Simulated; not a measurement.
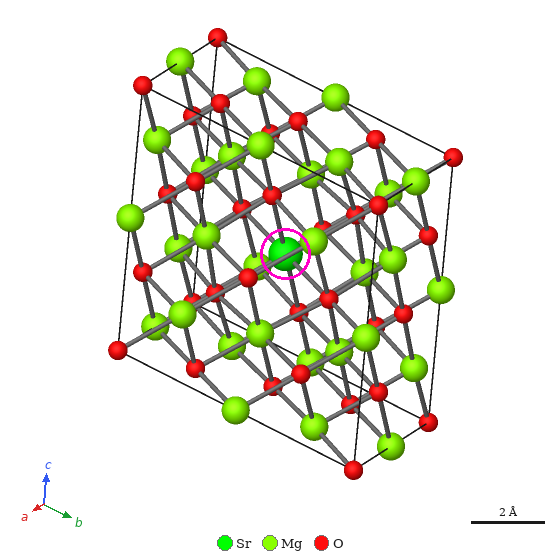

The crystal in a ball-and-stick representation, seen slightly off an axis. The lines enclose the supercell; boundary atoms appear with their images. The host is MgO, in a cell of 32 sites, and the cell is neutral. A ring marks the defect's site.

**Where does the cell differ from the host, and how?**

Strontium on a magnesium site (a substitutional impurity). It is bonded to six O in an octahedral arrangement at about 2.3 Å.

The atoms were relaxed in the host's cell with DFT PBE, scalar-relativistic, plane waves, PAW.

Cost: the PBE relaxation behind this (32 atoms in its input) took 8.6 s (wall time) on 8 threads of Arm Neoverse V1, with a peak memory of 0.78 GiB. The machine was shared, and the program was a development build.
